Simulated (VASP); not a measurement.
Run report: NbN, geometry relaxation

NbN (Fm-3m, 2 atoms in the cell), computed with Kohn-Sham DFT of a periodic cell, PBE, VASP PAW PBE potentials, soft, no spin polarisation (VASP 6.6.1).

The structure derives from an entry of the Crystallography Open Database.

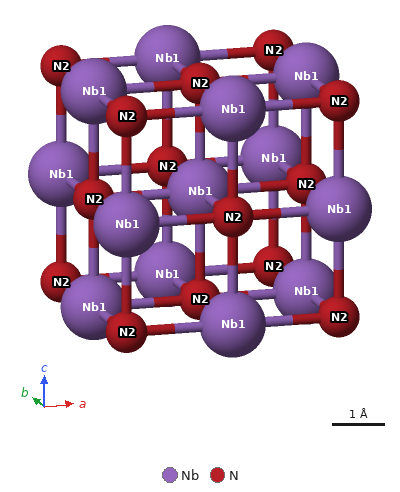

The starting structure (ball-and-stick view of the cell 4 times as large as that of the calculation, set on its symmetry axes, seen slightly off an axis; atoms are numbered from 1 in the order of the input). Near neighbours in the crystal (not all of them lie inside the picture): Nb has 6 N at 2.16 Å; N has 6 Nb at 2.16 Å.

### INCAR
```
PREC = Accurate
ENCUT = 300
EDIFF = 1E-7
ISMEAR = 1
SIGMA = 0.1
LREAL = False
LASPH = True
NELM = 80
ALGO = Normal
ISIF = 2
LWAVE = False
LCHARG = False
GGA = PE
IBRION = 2
NSW = 40
EDIFFG = -0.01
```

### KPOINTS
```
regular mesh
0
Gamma
  7 7 7
```

### POSCAR
```
NbN                                     
1.0
    0.0000000000      2.1603422071      2.1603422071
    2.1603422071      0.0000000000      2.1603422071
    2.1603422071      2.1603422071      0.0000000000
  Nb              N             
     1     1
Direct
     0.5000000000000000    0.5000000000000000    0.5000000000000000
     0.0000000000000000    0.0000000000000000    0.0000000000000000
```

Hardware: 1 thread of Intel Xeon (Granite Rapids), 64 GiB of memory available, shared host.

Launch command:
```bash
cat potpaw_PBE.64/Nb_sv/POTCAR potpaw_PBE.64/N_s/POTCAR > POTCAR
mpirun -np 1 vasp_std > vasp.out
```

### OSZICAR
```
N       E                     dE             d eps       ncg     rms          rms(c)
DAV:   1     0.104007655730E+03    0.10401E+03   -0.77520E+03   528   0.994E+02
DAV:   2    -0.174326338877E+02   -0.12144E+03   -0.11821E+03   635   0.384E+02
DAV:   3    -0.239368193568E+02   -0.65042E+01   -0.64577E+01  1007   0.704E+01
DAV:   4    -0.239957856230E+02   -0.58966E-01   -0.58967E-01   580   0.622E+00
DAV:   5    -0.239977006536E+02   -0.19150E-02   -0.19150E-02   885   0.884E-01    0.169E+01
DAV:   6    -0.205578505627E+02    0.34399E+01   -0.15002E+01   750   0.441E+01    0.189E+01
DAV:   7    -0.204549119640E+02    0.10294E+00   -0.73324E-01   642   0.931E+00    0.113E+01
DAV:   8    -0.204399459388E+02    0.14966E-01   -0.13065E-01   699   0.375E+00    0.161E+00
DAV:   9    -0.204381248647E+02    0.18211E-02   -0.14968E-02   762   0.118E+00    0.459E-01
DAV:  10    -0.204381774123E+02   -0.52548E-04   -0.19806E-03   697   0.624E-01    0.175E-01
DAV:  11    -0.204381273029E+02    0.50109E-04   -0.18397E-04   684   0.211E-01    0.494E-02
DAV:  12    -0.204381257358E+02    0.15671E-05   -0.10429E-05   667   0.381E-02    0.216E-02
DAV:  13    -0.204381255469E+02    0.18883E-06   -0.14045E-06   648   0.139E-02    0.158E-03
DAV:  14    -0.204381254852E+02    0.61705E-07   -0.33612E-08   345   0.247E-03
   1 F= -.20438125E+02 E0= -.20437471E+02  d E =-.204381E+02
```

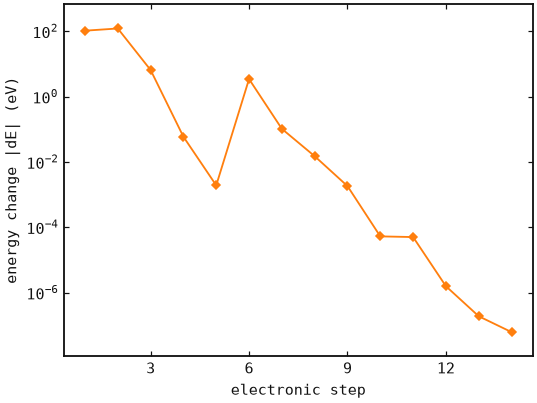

Convergence of the self-consistent field: energy change |dE| against the electronic step. It takes 14 electronic steps. The density is held fixed in the first few steps, and dE rises again when its update begins.

### Parts of OUTCAR
```
PREC = Accurate
   ENCUT = 300
   EDIFF = 1E-7
   ISMEAR = 1
   LREAL = False
   LASPH = True
   NELM = 80
   ISIF = 2
   GGA = PE
   IBRION = 2
   NSW = 40
   EDIFFG = -0.01

 ion  position               nearest neighbor table
   1  0.500  0.500  0.500-   2 2.16   2 2.16   2 2.16   2 2.16   2 2.16   2 2.16
   2  0.000  0.000  0.000-   1 2.16   1 2.16   1 2.16   1 2.16   1 2.16   1 2.16

  LATTYP: Found a face centered cubic cell.
 ALAT       =     4.3206844142

  Lattice vectors:

 A1 = (   0.0000000000,   2.1603422071,   2.1603422071)
 A2 = (   2.1603422071,   0.0000000000,   2.1603422071)
 A3 = (   2.1603422071,   2.1603422071,   0.0000000000)

Analysis of symmetry for initial positions (statically):
=====================================================================
 Subroutine PRICEL returns:
 Original cell was already a primitive cell.

 Routine SETGRP: Setting up the symmetry group for a
 face centered cubic supercell.

 Subroutine GETGRP returns: Found 48 space group operations
 (whereof 48 operations were pure point group operations)
 out of a pool of 48 trial point group operations.

The static configuration has the point symmetry O_h .

Analysis of symmetry for dynamics (positions and initial velocities):
=====================================================================
 Subroutine PRICEL returns:
 Original cell was already a primitive cell.

 Routine SETGRP: Setting up the symmetry group for a
 face centered cubic supercell.

 Subroutine GETGRP returns: Found 48 space group operations
 (whereof 48 operations were pure point group operations)
 out of a pool of 48 trial point group operations.

The dynamic configuration has the point symmetry O_h .

 Subroutine INISYM returns: Found 48 space group operations
 (whereof 48 operations are pure point group operations),
 and found     1 'primitive' translations

----------------------------------------------------------------------------------------

                                     Primitive cell

  volume of cell :      20.1650

  direct lattice vectors                    reciprocal lattice vectors
     0.000000000  2.160342207  2.160342207    -0.231444814  0.231444814  0.231444814
     2.160342207  0.000000000  2.160342207     0.231444814 -0.231444814  0.231444814
     2.160342207  2.160342207  0.000000000     0.231444814  0.231444814 -0.231444814

  length of vectors
     3.055185249  3.055185249  3.055185249     0.400874177  0.400874177  0.400874177

  position of ions in fractional coordinates (direct lattice)
     0.500000000  0.500000000  0.500000000
     0.000000000  0.000000000  0.000000000

  ion indices of the primitive-cell ions
   primitive index   ion index
                 1           1
                 2           2

----------------------------------------------------------------------------------------

 KPOINTS: regular mesh

Automatic generation of k-mesh.
 Grid dimensions read from file:
 generate k-points for:    7    7    7

 Generating k-lattice:

  Cartesian coordinates                     Fractional coordinates (reciprocal lattice)
    -0.033063545  0.033063545  0.033063545     0.142857143  0.000000000  0.000000000
     0.033063545 -0.033063545  0.033063545     0.000000000  0.142857143  0.000000000
     0.033063545  0.033063545 -0.033063545     0.000000000  0.000000000  0.142857143

  Length of vectors
     0.057267740  0.057267740  0.057267740

  Shift w.r.t. Gamma in fractional coordinates (k-lattice)
     0.000000000  0.000000000  0.000000000

 Subroutine IBZKPT returns following result:
 ===========================================

 Found     20 irreducible k-points:

 Following reciprocal coordinates:
            Coordinates               Weight
  0.000000  0.000000  0.000000      1.000000
  0.142857  0.000000  0.000000      8.000000
  0.285714  0.000000  0.000000      8.000000
  0.428571  0.000000  0.000000      8.000000
  0.142857  0.142857  0.000000      6.000000
  0.285714  0.142857  0.000000     24.000000
  0.428571  0.142857  0.000000     24.000000
 -0.428571  0.142857  0.000000     24.000000
 -0.285714  0.142857  0.000000     24.000000
 -0.142857  0.142857  0.000000     12.000000
  0.285714  0.285714  0.000000      6.000000
  0.428571  0.285714  0.000000     24.000000
 -0.428571  0.285714  0.000000     24.000000
 -0.285714  0.285714  0.000000     12.000000
  0.428571  0.428571  0.000000      6.000000
 -0.428571  0.428571  0.000000     12.000000
  0.428571  0.285714  0.142857     24.000000
 -0.428571  0.285714  0.142857     48.000000
 -0.428571  0.428571  0.142857     24.000000
 -0.285714  0.428571  0.142857     24.000000
   k-points           NKPTS =     20   k-points in BZ     NKDIM =     20   number of bands    NBANDS=     13
   number of dos      NEDOS =    301   number of ions     NIONS =      2
   total plane-waves  NPLWV =   5832
   dimension x,y,z NGX =    18 NGY =   18 NGZ =   18
   dimension x,y,z NGXF=    36 NGYF=   36 NGZF=   36
   ions per type =               1   1
   NGX,Y,Z   is equivalent  to a cutoff of   9.79,  9.79,  9.79 a.u.
   NGXF,Y,Z  is equivalent  to a cutoff of  19.59, 19.59, 19.59 a.u.
 SYSTEM =  unknown system
   PREC   = accura    normal or accurate (medium, high low for compatibility)
   ISTART =      0    job   : 0-new  1-cont  2-samecut
   ICHARG =      2    charge: 1-file 2-atom 10-const
   ISPIN  =      1    spin polarized calculation?
   LNONCOLLINEAR =      F non collinear calculations
   LSORBIT =      F    spin-orbit coupling
   LASPH  =      T    aspherical Exc in radial PAW
   ENCUT  =  300.0 eV  22.05 Ry    4.70 a.u.   4.31  4.31  4.31*2*pi/ulx,y,z
   NELM   =     80;   NELMIN=  2; NELMDL= -5     # of ELM steps
   EDIFF  = 0.1E-06   stopping-criterion for ELM
   LREAL  =      F    real-space projection
   EDIFFG = -.1E-01   stopping-criterion for IOM
   NSW    =     40    number of steps for IOM
   IBRION =      2    ionic relax: 0-MD 1-quasi-New 2-CG
   NFREE  =      1    steps in history (QN), initial steepest desc. (CG)
   ISIF   =      2    stress and relaxation
   ISYM   =      2    0-nonsym 1-usesym 2-fastsym
   POTIM  = 0.5000    time-step for ionic-motion
   TEBEG  =    0.0;   TEEND  =   0.0 temperature during run
   PSTRESS=    0.0 pullay stress
   NELECT =      18.0000    total number of electrons
   NUPDOWN=      -1.0000    fix difference up-down
   EMIN   =  10.00;   EMAX   =-10.00  energy-range for DOS
   EFERMI =   0.00;   METHOD = LEGACY
   ISMEAR =     1;   SIGMA  =   0.10  broadening in eV -4-tet -1-fermi 0-gaus
   EFERMI_NEDOS =   21; number of points for ismear=-14 and -15
   IALGO  =     38    algorithm
   IMIX   =      4    mixing-type and parameters
     AMIX     =   0.40;   BMIX     =  1.00
     AMIX_MAG =   1.60;   BMIX_MAG =  1.00
  volume/ion in A,a.u.               =      10.08        68.04
  Fermi-wavevector in a.u.,A,eV,Ry     =   1.576279  2.978736 33.805794  2.484656
  Thomas-Fermi vector in A             =   2.677136
   LORBIT       =      0    0 simple, 1 ext, 2 COOP (PROOUT), +10 PAW based schemes
   GGA     = PE    functional components
   LHFCALC =     F    Hartree Fock is set to
   AEXX    =    0.0000 exact exchange contribution
   IVDW    =     0    specifies the selected vdW correction
   LEPSILON=     F    determine dielectric tensor
   LRPA    =     F    only Hartree local field effects (RPA)
 conjugate gradient relaxation of ions
 non-spin polarized calculation
 Methfessel and Paxton  Order N= 1 SIGMA  =   0.10
  energy-cutoff  :      300.00
  volume of cell :       20.16
 maximum number of plane-waves:       259
 NGX is ok and might be reduce to    18
   NGX =  9   NGY =  9   NGZ =  9

 number of electron      18.0000004 magnetization

 Free energy of the ion-electron system (eV)
  ---------------------------------------------------
  ext. energy  EPLUGINS =         0.00000000
  ---------------------------------------------------
  free energy    TOTEN  =       -20.43812549 eV

  energy without entropy =      -20.43616070  energy(sigma->0) =      -20.43747056

 E-fermi :  15.1095     XC(G=0): -13.6636     alpha+bet :-21.8691

 val. band max:       15.0711949926   @ k =   0.2857   0.0000   0.0000
 cond. band min:      15.1114796228   @ k =  -0.2857   0.1429   0.0000
 fundamental gap:      0.0402846302
 Fermi energy:        15.1095145449

 k-point     1 :       0.0000    0.0000    0.0000
  band No.  band energies     occupation
      1     -41.1855      2.00000
      2     -16.7981      2.00000
      3     -16.7981      2.00000
      4     -16.7981      2.00000
      5      -2.7410      2.00000
      6      11.6940      2.00000
      7      11.6940      2.00000
      8      11.6940      2.00000
      9      13.0378      2.00000
     10      13.0378      2.00000
     11      13.0378      2.00000
     12      15.0528      1.80913
     13      15.0528      1.80913

 k-point     2 :       0.1429    0.0000    0.0000
  band No.  band energies     occupation
      1     -41.1533      2.00000
      2     -17.0547      2.00000
      3     -16.8180      2.00000
      4     -16.8180      2.00000
      5      -2.2668      2.00000
      6       9.9323      2.00000
      7      10.3151      2.00000
      8      10.3151      2.00000
      9      13.6751      2.00000
     10      13.6751      2.00000
     11      13.8602      2.00000
     12      16.8379     -0.00000
     13      16.8379     -0.00000

 k-point     3 :       0.2857    0.0000    0.0000
  band No.  band energies     occupation
      1     -41.0815      2.00000
      2     -17.5977      2.00000
      3     -16.8626      2.00000
      4     -16.8626      2.00000
      5      -1.1542      2.00000
      6       7.5585      2.00000
      7       8.7257      2.00000
      8       8.7257      2.00000
      9      14.9951      2.06869
     10      15.0712      1.59880
     11      15.0712      1.59880
     12      19.7635      0.00000
     13      19.7635      0.00000

 k-point     4 :       0.4286    0.0000    0.0000
  band No.  band energies     occupation
      1     -41.0231      2.00000
      2     -18.0028      2.00000
      3     -16.8982      2.00000
      4     -16.8982      2.00000
      5      -0.1251      2.00000
      6       5.9264      2.00000
      7       7.8627      2.00000
      8       7.8627      2.00000
      9      16.5385     -0.00000
     10      16.5385     -0.00000
     11      16.7732     -0.00000
     12      20.4459      0.00000
     13      22.0816      0.00000

 k-point     5 :       0.1429    0.1429    0.0000
  band No.  band energies     occupation
      1     -41.1429      2.00000
      2     -17.0360      2.00000
      3     -16.8744      2.00000
      4     -16.8744      2.00000
      5      -2.1794      2.00000
      6       8.9217      2.00000
      7      10.9002      2.00000
      8      10.9002      2.00000
      9      12.2037      2.00000
     10      14.8213      2.00036
     11      14.8213      2.00036
     12      15.3573     -0.00255
     13      17.3859      0.00000

 [... the levels of 14 k-points are left out ...]

 k-point    20 :      -0.2857    0.4286    0.1429
  band No.  band energies     occupation
      1     -40.9628      2.00000
      2     -17.5675      2.00000
      3     -17.5402      2.00000
      4     -17.1597      2.00000
      5      -1.2901      2.00000
      6       7.9469      2.00000
      7       8.9528      2.00000
      8       9.0011      2.00000
      9      14.4056      2.00000
     10      15.8372     -0.00000
     11      18.0376      0.00000
     12      19.3008      0.00000
     13      20.3795      0.00000

------------------------ aborting loop because EDIFF is reached ----------------------------------------

  FORCE on cell =-STRESS in cart. coord.  units (eV):
  Direction    XX          YY          ZZ          XY          YZ          ZX
  --------------------------------------------------------------------------------------
  -------------------------------------------------------------------------------------
  Total        2.7655145      2.7655145      2.7655145      0.0000000      0.0000000      0.0000000
  in kB      219.7297563    219.7297563    219.7297563      0.0000000      0.0000000      0.0000000
  external PRESSURE =     219.7297563 kB  Pullay stress =       0.0000000 kB

 VOLUME and BASIS-vectors are now :
 -----------------------------------------------------------------------------
  energy-cutoff  :      300.00
  volume of cell :       20.16
      direct lattice vectors                 reciprocal lattice vectors
     0.000000000  2.160342207  2.160342207    -0.231444814  0.231444814  0.231444814
     2.160342207  0.000000000  2.160342207     0.231444814 -0.231444814  0.231444814
     2.160342207  2.160342207  0.000000000     0.231444814  0.231444814 -0.231444814

 POSITION                                       TOTAL-FORCE (eV/Angst)
 -----------------------------------------------------------------------------------
      2.16034      2.16034      2.16034        -0.000000     -0.000000     -0.000000
      0.00000      0.00000      0.00000         0.000000      0.000000      0.000000
 -----------------------------------------------------------------------------------
    total drift:                               -0.000000     -0.000000     -0.000000

  FREE ENERGIE OF THE ION-ELECTRON SYSTEM (eV)
  ---------------------------------------------------
  free  energy   TOTEN  =       -20.4381254852 eV

  energy  without entropy=      -20.4361607015  energy(sigma->0) =      -20.43747056

 reached required accuracy - stopping structural energy minimisation
```

### CONTCAR
```
NbN
   1.00000000000000
     0.0000000000000000    2.1603422070999998    2.1603422070999998
     2.1603422070999998    0.0000000000000000    2.1603422070999998
     2.1603422070999998    2.1603422070999998    0.0000000000000000
  Nb              N
     1     1
Direct
     0.5000000000000000    0.5000000000000000    0.5000000000000000
     0.0000000000000000    0.0000000000000000    0.0000000000000000

  0.00000000E+00  0.00000000E+00  0.00000000E+00
  0.00000000E+00  0.00000000E+00  0.00000000E+00
```

### Key numbers

| quantity | value |
| --- | --- |
| outcome | converged |
| space group (tolerance 0.01 Å) | Fm-3m (225) |
| electrons treated | 18 |
| free energy | −20.4381 eV |
| Fermi energy | 15.110 eV |
| gap on the k-point mesh | none (metallic) |
| pressure | 21.97 GPa |
| final volume | 20.16 Å³ |
| largest force (length of the vector) | under 0.001 eV/Å |
| wall time | 2.5 s |
| peak memory | 0.12 GiB |

### Remarks

The cell is under a pressure of 22 GPa at this level, so it is not at its equilibrium volume.
